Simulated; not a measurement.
# Ta$_{23}$SiN$_{24}$ (charge −1): single-point calculation (part 2 of 2)

Ta$_{23}$SiN$_{24}$ (defect cell, 48 atoms in the cell, total charge −1); DFT PBE, scalar-relativistic, plane waves, PAW, spin-polarised; cutoff 420 eV, 2×2×2 k-mesh, Gaussian smearing of 0.05 eV, collinear spins. The structure derives from an entry of the Crystallography Open Database.

### Output, continued
```
  k-point 1 ↑: bands = ["-46.5214", "-46.5137", "-46.3324", "-46.2913", "-46.2634", "-46.2585", "-46.2517", "-46.1950", "-46.1910", "-46.1778", ... 51 levels left out ..., "-12.8884", "-12.8274", "-12.8172", "-12.8042", "-12.7548", "-12.7290", "-12.7157", "-12.7029", "-12.6650", "-12.6610", "-12.6358", "-12.5795", "-12.5508", "-12.5399", "-12.5285", "-12.5124", "-12.5024", "-12.4697", "-12.4556", "-12.4518", "-12.4437", "-12.4176", "-12.3633", "-12.2973", "-12.2788", "-12.1950", "-11.7990", "-11.7607", "-11.6971",
      "-11.6752", "-11.6474", "3.4193", "4.0799", "4.9578", "5.1611", "5.1999", "5.3111", "5.3393", "5.4422", "5.5180", "5.5562", "5.5587", "5.6624", "5.7204", "5.7797", "5.7893", "5.9183", "5.9601", "5.9798", "6.0270", "6.1021", "6.2623", "6.4357", "6.4922", "6.6580", "11.4121", "12.8454", "13.0652", "13.0957", "13.2115", "13.2769", "13.3101", "13.3223", "13.4879", "13.5654", "13.6857", "13.7876", "13.8223", "14.0056",
      "14.0260", "14.0911", "14.1001", "14.2564", "14.2983", "14.3692", "14.4114", "14.5888", "14.6916", "14.6958", "14.8573", "14.8796", "15.0429", "15.2491", "15.2729", "15.2872", "15.3595", "15.4507", "15.4885", "15.6675", "15.7255", "15.7823", "15.8787", "15.9254", "16.0600", "16.0870", "16.1898", "16.2367", "16.3471", "16.3714", "16.3962", "16.4217", "16.5576", "16.5928", "16.6557", "16.7047", "16.7125", "16.7512", "16.8404", "16.8671",
      "16.9848", "16.9957", "17.0218", "17.1530", "17.2657", "17.3139", "17.3167", "17.4578", "17.5172", "17.6376", "17.7107", "17.7828", "17.8377", "17.9189", "17.9734", "18.0228", "18.0940", "18.1269", "18.5507", "18.6406", "19.4076", "19.6065", "19.6334", "19.8733", "20.0142", "20.1263", "20.2178", "20.3862", "20.4968", "20.6152", "20.6724", "20.7218", "20.7868", "20.8516", "20.8759", "20.8772", "20.9546", "21.2196", "21.4226", "21.4855",
      "22.1597", "22.1907", "22.2774", "22.4367", "22.4792", "22.5692", "22.6445", "22.6914", "22.8287", "23.0030", "23.0355", "23.0864", "23.1855", "23.2916", "23.5290", "23.6371", "23.6698", "23.8587", "24.0134", "24.2052", "24.3881", "24.4672", "24.5192", "24.6490", "24.7118", "24.7594", "24.8080", "24.9714", "24.9950", "25.1437", "25.1600", "25.3492", "25.3729", "25.4590", "25.5446", "25.5466", "25.6339", "25.6526", "25.6710", "25.6936",
      "25.8021", "25.8593", "25.9674", "26.0692", "26.1936", "26.3357", "26.4266", "26.5274", "26.6347", "26.6588", "26.7405"]
  k-point 2 ↑: bands = ["-46.5199", "-46.5121", "-46.2999", "-46.2964", "-46.2719", "-46.2515", "-46.2413", "-46.2361", "-46.2350", "-46.1955", ... 51 levels left out ..., "-12.7791", "-12.7760", "-12.7356", "-12.7031", "-12.6739", "-12.6483", "-12.6251", "-12.6096", "-12.5940", "-12.5697", "-12.5618", "-12.5467", "-12.5081", "-12.4980", "-12.4791", "-12.4665", "-12.4504", "-12.4292", "-12.4077", "-12.3779", "-12.2499", "-12.1905", "-12.1640", "-12.1275", "-12.1177", "-12.0820", "-12.0730", "-12.0434", "-12.0362",
      "-11.9849", "-11.9816", "3.6381", "4.3611", "4.7878", "4.8609", "5.1595", "5.1891", "5.2668", "5.3609", "5.4382", "5.4773", "5.5522", "5.6744", "5.7803", "5.8080", "5.9247", "6.0124", "6.0237", "6.0895", "6.1518", "6.1897", "6.2282", "6.2946", "6.3923", "6.4358", "11.5133", "12.8825", "13.0390", "13.0997", "13.2507", "13.2931", "13.3560", "13.4893", "13.5465", "13.5888", "13.5946", "13.8738", "13.9093", "14.0543",
      "14.2492", "14.3163", "14.3765", "14.3908", "14.4966", "14.5929", "14.6494", "14.7568", "14.8782", "14.8859", "14.9641", "15.0265", "15.1541", "15.1588", "15.2266", "15.3338", "15.4024", "15.4439", "15.5282", "15.5722", "15.6379", "15.7468", "15.7961", "15.9094", "15.9453", "15.9947", "16.0116", "16.0280", "16.1108", "16.1953", "16.2478", "16.3297", "16.3881", "16.4209", "16.5855", "16.6136", "16.6304", "16.7724", "16.7854", "16.8531",
      "16.8836", "16.9879", "17.0480", "17.1066", "17.1286", "17.1897", "17.2861", "17.3305", "17.3747", "17.4672", "17.5000", "17.5397", "17.6179", "17.6845", "17.8310", "17.9340", "18.1123", "18.2093", "19.0921", "19.1808", "19.2680", "19.3914", "19.4401", "19.4977", "19.5988", "19.6376", "19.8394", "19.9682", "20.2543", "20.4501", "20.8039", "20.8782", "21.0573", "21.1135", "21.1686", "21.1950", "21.3041", "21.4221", "21.5900", "21.6385",
      "21.8602", "21.9897", "22.0833", "22.2079", "22.5151", "22.5934", "22.6550", "22.8654", "22.9246", "23.0065", "23.0792", "23.1576", "23.3688", "23.4285", "23.6233", "23.6751", "23.7668", "23.9877", "24.0059", "24.0397", "24.2071", "24.2621", "24.4824", "24.5763", "24.6805", "24.8191", "24.9709", "25.0937", "25.1953", "25.2731", "25.3294", "25.3816", "25.4567", "25.4764", "25.5285", "25.6025", "25.6502", "25.7347", "25.7662", "25.7731",
      "25.8924", "25.9635", "26.0419", "26.1147", "26.1644", "26.3470", "26.4047", "26.4730", "26.5243", "26.6106", "26.6890"]
  k-point 7 ↓: bands = ["-46.5207", "-46.5130", "-46.3120", "-46.2881", "-46.2871", "-46.2611", "-46.2519", "-46.1972", "-46.1935", "-46.1885", ... 51 levels left out ..., "-12.9832", "-12.8578", "-12.8284", "-12.8092", "-12.7982", "-12.7884", "-12.7699", "-12.7352", "-12.6661", "-12.6129", "-12.6118", "-12.6102", "-12.5509", "-12.5324", "-12.5163", "-12.4956", "-12.4585", "-12.4577", "-12.4429", "-12.4378", "-12.4102", "-12.3772", "-12.3638", "-12.3524", "-12.2708", "-12.1808", "-11.7384", "-11.7290", "-11.7217",
      "-11.7009", "-11.6881", "3.7907", "4.8835", "4.8941", "4.9620", "4.9951", "5.0573", "5.0833", "5.1510", "5.3338", "5.4907", "5.5628", "5.6658", "5.7310", "5.8238", "5.8380", "5.8714", "5.9133", "5.9541", "6.0065", "6.0105", "6.1341", "6.1730", "6.7076", "6.8039", "11.4777", "12.3362", "12.9367", "13.1992", "13.3818", "13.5324", "13.7772", "13.7781", "13.9246", "13.9923", "14.1191", "14.1283", "14.2577", "14.2752",
      "14.3811", "14.3818", "14.4281", "14.4890", "14.5500", "14.5525", "14.5771", "14.6502", "14.8032", "15.0543", "15.0620", "15.1014", "15.1321", "15.2738", "15.3455", "15.5085", "15.5261", "15.6093", "15.6329", "15.6946", "15.7351", "15.7365", "15.8077", "15.8177", "15.8865", "15.8952", "15.9399", "15.9526", "16.0410", "16.0554", "16.1124", "16.1896", "16.3469", "16.3693", "16.4035", "16.4781", "16.4961", "16.6311", "16.6548", "16.6978",
      "16.7098", "16.7837", "16.8327", "16.8576", "16.9307", "17.0170", "17.0601", "17.1218", "17.1419", "17.2726", "17.3268", "17.3609", "17.4399", "17.5828", "17.6913", "17.7173", "17.8459", "17.8585", "18.3499", "18.3694", "18.5088", "18.5175", "18.5789", "19.0261", "20.1548", "20.2846", "20.2909", "20.4360", "20.5266", "20.5757", "20.7006", "20.9249", "21.1823", "21.2566", "21.4056", "21.4276", "21.7808", "21.8815", "22.0103", "22.0880",
      "22.2733", "22.2831", "22.3348", "22.5150", "22.5684", "22.7076", "23.0351", "23.0916", "23.1591", "23.1851", "23.5338", "23.5890", "23.5902", "23.6000", "23.6739", "23.7259", "23.8384", "23.9825", "23.9915", "24.0464", "24.1876", "24.3425", "24.3925", "24.6261", "24.7401", "24.8270", "24.9309", "24.9541", "25.1324", "25.1619", "25.2399", "25.4069", "25.4272", "25.6914", "25.7998", "25.8322", "25.9338", "25.9550", "25.9793", "26.0409",
      "26.1654", "26.1783", "26.2032", "26.2243", "26.2546", "26.2973", "26.3952", "26.4524", "26.5283", "26.5361", "26.7007"]
--- Löwdin populations: 48 sites ---
  site symbol       q [e]    m [muB]
     0     Si      2.8230    -0.0000
     1     Ta     12.2812     0.0000
     2     Ta     12.1773    -0.0000
     3     Ta     12.2905    -0.0000
     4     Ta     12.2927    -0.0000
     5     Ta     12.3130    -0.0000
     6     Ta     12.3443    -0.0000
     7     Ta     12.3442    -0.0000
     8     Ta     12.2925    -0.0000
     9     Ta     12.3129    -0.0000
    10     Ta     12.2905    -0.0000
    11     Ta     12.1771     0.0000
    12     Ta     12.3232    -0.0000
    13     Ta     12.3259    -0.0000
    14     Ta     12.3523    -0.0000
    15     Ta     12.3542    -0.0000
    16     Ta     12.2890    -0.0000
    17     Ta     12.2822    -0.0000
    18     Ta     12.2401     0.0000
    19     Ta     12.2400    -0.0000
    20     Ta     12.2890    -0.0000
    21     Ta     12.2824    -0.0000
    22     Ta     12.3542    -0.0000
    23     Ta     12.3526    -0.0000
    24      N      5.7247     0.0000
    25      N      5.6783    -0.0000
    26      N      5.6747    -0.0000
    27      N      5.6743    -0.0000
    28      N      5.6842     0.0000
    29      N      5.6843     0.0000
    30      N      5.6748    -0.0000
    31      N      5.6743    -0.0000
    32      N      5.6784     0.0000
    33      N      5.7249     0.0000
    34      N      5.6866     0.0000
    35      N      5.6899    -0.0000
    36      N      5.6774    -0.0000
    37      N      5.7175     0.0000
    38      N      5.6928     0.0000
    39      N      5.6770    -0.0000
    40      N      5.6765     0.0000
    41      N      5.6765     0.0000
    42      N      5.6927     0.0000
    43      N      5.6770    -0.0000
    44      N      5.7178     0.0000
    45      N      5.6775    -0.0000
    46      N      5.7816     0.0000
    47      N      5.6810     0.0000
  spilling = 0.004200 (of n_electrons = 424.000000)
--- Bader charges: 48 sites ---
  site symbol  charge [e]  shift [e]    m [muB]
     0     Si      2.8045     0.0179     0.0000
     1     Ta      1.6424     0.0012     0.0000
     2     Ta      1.7999     0.0013     0.0000
     3     Ta      1.6080     0.0005     0.0000
     4     Ta      1.6071     0.0004     0.0000
     5     Ta      1.5699     0.0004     0.0000
     6     Ta      1.5204     0.0001     0.0000
     7     Ta      1.5206     0.0001     0.0000
     8     Ta      1.6073     0.0004     0.0000
     9     Ta      1.5703     0.0004     0.0000
    10     Ta      1.6079     0.0005     0.0000
    11     Ta      1.8002     0.0013     0.0000
    12     Ta      1.6332     0.0010     0.0000
    13     Ta      1.6079     0.0009     0.0000
    14     Ta      1.4816     0.0007     0.0000
    15     Ta      1.4798     0.0007     0.0000
    16     Ta      1.6110     0.0004     0.0000
    17     Ta      1.6275     0.0002     0.0000
    18     Ta      1.7064     0.0010     0.0000
    19     Ta      1.7063     0.0010     0.0000
    20     Ta      1.6108     0.0004     0.0000
    21     Ta      1.6272     0.0003     0.0000
    22     Ta      1.4800     0.0007     0.0000
    23     Ta      1.4811     0.0007     0.0000
    24      N     -1.7785     0.0032     0.0000
    25      N     -1.6685     0.0008     0.0000
    26      N     -1.6737     0.0008     0.0000
    27      N     -1.6554     0.0006     0.0000
    28      N     -1.6446     0.0003     0.0000
    29      N     -1.6446     0.0003     0.0000
    30      N     -1.6737     0.0008     0.0000
    31      N     -1.6553     0.0006     0.0000
    32      N     -1.6684     0.0008     0.0000
    33      N     -1.7794     0.0032     0.0000
    34      N     -1.7959     0.0023     0.0000
    35      N     -1.6524     0.0004     0.0000
    36      N     -1.6734     0.0007     0.0000
    37      N     -1.8019     0.0036     0.0000
    38      N     -1.6655     0.0003     0.0000
    39      N     -1.6623     0.0007     0.0000
    40      N     -1.6627     0.0005     0.0000
    41      N     -1.6628     0.0005     0.0000
    42      N     -1.6656     0.0003     0.0000
    43      N     -1.6624     0.0007     0.0000
    44      N     -1.8028     0.0036     0.0000
    45      N     -1.6735     0.0007     0.0000
    46      N     -1.8182     0.0039     0.0000
    47      N     -1.6698     0.0009     0.0000
  estimated error of the sums over rays = 9.6e-4 e
```

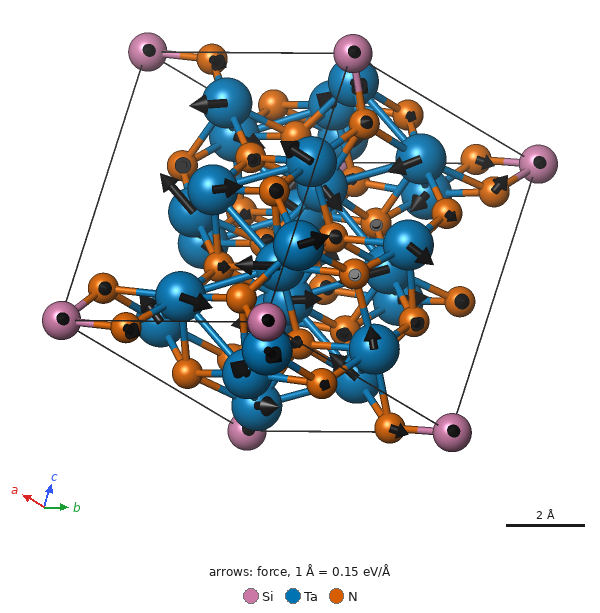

Figure 1. Forces on the atoms as black arrows (ball-and-stick view of the cell of the calculation, seen at an oblique angle). The largest act on Ta19 (0.21 eV/Å); Ta20 (0.20 eV/Å); Ta5, Ta9 (0.18 eV/Å); Ta6, Ta10 (0.17 eV/Å), among others. Atoms are counted from 1 in the order of the input and aren't labelled in the picture. The geometry is not a stationary point of this energy.

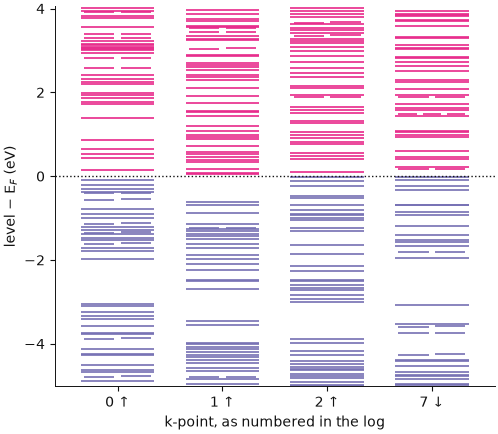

Figure 2. Kohn–Sham levels near the Fermi level (dotted) at the few k-points that the log prints; levels within 0.02 eV of each other stand side by side. The system is metallic on the full mesh.

This output came from the following input.

### Input
```yaml
crystal:
  lattice:
    - [-4.572, 2.639645, 4.918]
    - [4.572, -2.639645, 4.918]
    - [4.572, 7.918936, -4.918]
  atoms:
    - { symbol: Si, position: [-0.0013160917, 0.0062653741, 0.0002709997], spin: 0.2 }
    - { symbol: Ta, position: [0.5243182236, 0.4835106046, 0.0003692394] }
    - { symbol: Ta, position: [0.3235799658, 0.846046004, 0.1762832889] }
    - { symbol: Ta, position: [0.811947127, 0.3470416266, 0.1680268675] }
    - { symbol: Ta, position: [0.6899729006, 0.6515712951, 0.333769234] }
    - { symbol: Ta, position: [0.1926414133, 0.1561282799, 0.3429860998] }
    - { symbol: Ta, position: [-0.0231552359, 0.5141612889, 0.4989881392] }
    - { symbol: Ta, position: [0.4782436338, 0.0155016086, 0.5017026704] }
    - { symbol: Ta, position: [0.3565574197, 0.3181744386, 0.667004036] }
    - { symbol: Ta, position: [0.8500622992, 0.8134631043, 0.6577630912] }
    - { symbol: Ta, position: [0.6442389704, 0.1793761838, 0.832709454] }
    - { symbol: Ta, position: [0.1477288074, 0.6701330056, 0.8245879219] }
    - { symbol: Ta, position: [0.2319173992, 0.2644764163, 0.0004293483] }
    - { symbol: Ta, position: [0.7402536564, 0.7748932927, 0.0004298507] }
    - { symbol: Ta, position: [0.59549834, 0.0566109295, 0.1612571603] }
    - { symbol: Ta, position: [0.0939108766, 0.5608471233, 0.1610341781] }
    - { symbol: Ta, position: [0.9010736062, 0.9366654954, 0.3257444213] }
    - { symbol: Ta, position: [0.3967136907, 0.431983999, 0.3260222649] }
    - { symbol: Ta, position: [0.2641406763, 0.7273134543, 0.499418043] }
    - { symbol: Ta, position: [0.7651631819, 0.2282589855, 0.5014011308] }
    - { symbol: Ta, position: [0.5756346923, 0.6112804382, 0.6749723631] }
    - { symbol: Ta, position: [0.0710538901, 0.1063219317, 0.6747529623] }
    - { symbol: Ta, position: [0.9331719589, 0.4001355751, 0.8396372865] }
    - { symbol: Ta, position: [0.4345813084, 0.89568056, 0.8394492895] }
    - { symbol: "N", position: [0.2769040118, 0.1213991978, 0.1547911296], spin: 0.2 }
    - { symbol: "N", position: [0.8094860312, 0.6421338295, 0.1651103617] }
    - { symbol: "N", position: [0.6136185713, 0.9442924051, 0.3372839813] }
    - { symbol: "N", position: [0.1069621598, 0.4438279547, 0.3316311968] }
    - { symbol: "N", position: [0.9749165858, 0.8133201664, 0.4965782359] }
    - { symbol: "N", position: [0.4787675454, 0.3171403282, 0.5042188772] }
    - { symbol: "N", position: [0.2766521106, 0.6073366617, 0.6634573001] }
    - { symbol: "N", position: [0.7756958341, 0.1124536468, 0.669093783] }
    - { symbol: "N", position: [0.6447624728, 0.4773991961, 0.835640394] }
    - { symbol: "N", position: [0.122435134, 0.9669764397, 0.8459469326], spin: 0.2 }
    - { symbol: "N", position: [0.9370791571, 0.2641699964, 0.000325583], spin: 0.2 }
    - { symbol: "N", position: [0.438771974, 0.7686024055, 0.0003921342] }
    - { symbol: "N", position: [0.3950774058, 0.5521293601, 0.1646480623] }
    - { symbol: "N", position: [0.9051748049, 0.0586239704, 0.1590087182], spin: 0.2 }
    - { symbol: "N", position: [0.6868202975, 0.3527375483, 0.3309726396] }
    - { symbol: "N", position: [0.1925913094, 0.8551464839, 0.3333767681] }
    - { symbol: "N", position: [0.0583100349, 0.2220043996, 0.5045265377] }
    - { symbol: "N", position: [0.5541728965, 0.717893665, 0.4962061164] }
    - { symbol: "N", position: [0.3561994571, 0.0221339764, 0.6697339354] }
    - { symbol: "N", position: [0.8596074477, 0.522136303, 0.6673704103] }
    - { symbol: "N", position: [0.7465527442, 0.8999187715, 0.8417633319], spin: 0.2 }
    - { symbol: "N", position: [0.230813803, 0.3878681513, 0.8361281165] }
    - { symbol: "N", position: [0.0364256601, 0.7366140083, 0.0004104481], spin: 0.2 }
    - { symbol: "N", position: [0.5228995757, 0.1896047466, 0.0003585845] }
magnetization:
  spin_polarized: true
total_charge: -1
basis:
  ecutwfc: 420
  fft_grid_basis: typed
kpoints:
  mp_grid: { grid: [2, 2, 2] }
hamiltonian:
  xc: pbe
  pseudopotentials: { kind: paw }
scf:
  occupations: { method: gaussian, width: 0.05 }
output:
  forces: true
  stress: false
  eigenvalues: true
  bader: true
  write_density: true
  volumetric_format: npy
  populations: true
```

Launched with:
```bash
dft run input.yaml --threads 8 --pin off --max-ram 16384MiB --backend cpu --events-out ev --progress --plain --runs-dir out
```

### Summary

| quantity | value |
| --- | --- |
| outcome | converged |
| electrons treated | 424 |
| free energy | −238287.5893 eV |
| Fermi energy | 22.105 eV |
| gap on the k-point mesh | none (metallic) |
| net moment of the cell | 0.00 μB |
| integrated absolute moment | 0.00 μB |
| largest force (length of the vector) | 0.209 eV/Å |
| hardware | 8 threads of Arm Neoverse V2, 24 GiB of memory available, shared host |
| wall time | 2 min (CPU time 16 min) |
| peak memory | 4.8 GiB |

### Notes

The program warns: some starting moments were not kept. The cell is charged and computed with a neutralising background, so its energy and pressure depend on the cell and aren't those of a real crystal. Spin–orbit coupling is left out, which matters for Ta.
